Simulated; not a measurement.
**InN: density, localisation and related maps**

```xyz
4
Lattice="3.5330 0.0000 0.0000 -1.7665 3.0597 0.0000 0.0000 0.0000 5.6930" Properties=species:S:1:pos:R:3 pbc="T T T"
In    1.7665    1.0199    2.8465
In    0.0000    2.0398    0.0000
N     1.7665    1.0199    4.9814
N     0.0000    2.0398    2.1349
```

Space group P6₃mc; computed pressure about −3 GPa in this cell.

All numbers below come from an electronic-structure code Kohn-Sham DFT of a periodic cell, SVWN5, built-in PAW.

The density is the valence pseudo-density of a PAW calculation; it isn't the true density close to the nuclei.

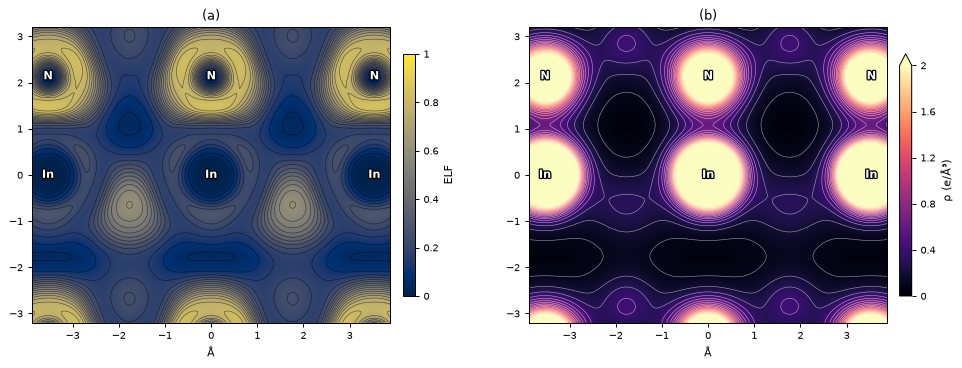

Figure 1. (a) ELF; (b) valence charge density (pseudo) on the (010) plane of the conventional cell.

Q: What do the fields say about this system?

A:
- The plane passes through In and N nuclei.
- In–N (2.13 Å): ρ at the midpoint is about 0.61 e/Å³; the ELF peaks at about 0.85 in the valence shell of N, 0.6 Å from its nucleus, and is about 0.25 at the midpoint; no localised pair shows between them.
- Between the atoms the lowest density in this plane is 0.05 e/Å³.

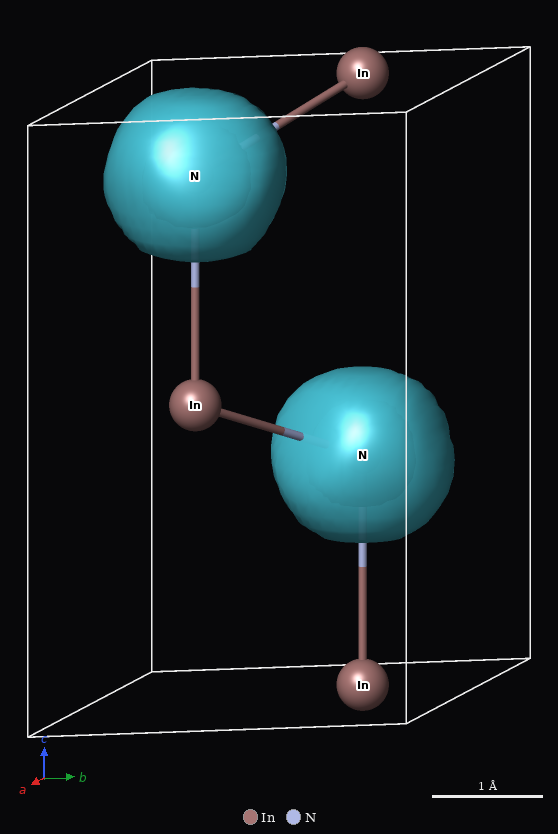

Figure 2. Isosurface of the electron localisation function at 0.75 (cyan), seen slightly off an axis. Core shells and regions of very low density are left out. Sticks mark near contacts.

Q: What do the ELF domains correspond to?

A: The ELF exceeds this value in two regions wrapped around N (the valence shell of each), counted in one cell of 4 atoms. Any copies at cell faces, edges or corners count once.

The SVWN5 band structure behind this (4 atoms in its input) needed 10 s of wall time on 2 threads of Arm Neoverse V2, with a peak memory of 0.38 GiB. Launch command: `dft run input.yaml --threads 2 --pin off --max-ram 5120MiB --backend cpu --events-out ev --progress --plain --runs-dir out`. The host was shared, so the time is rough. The program was a development build.
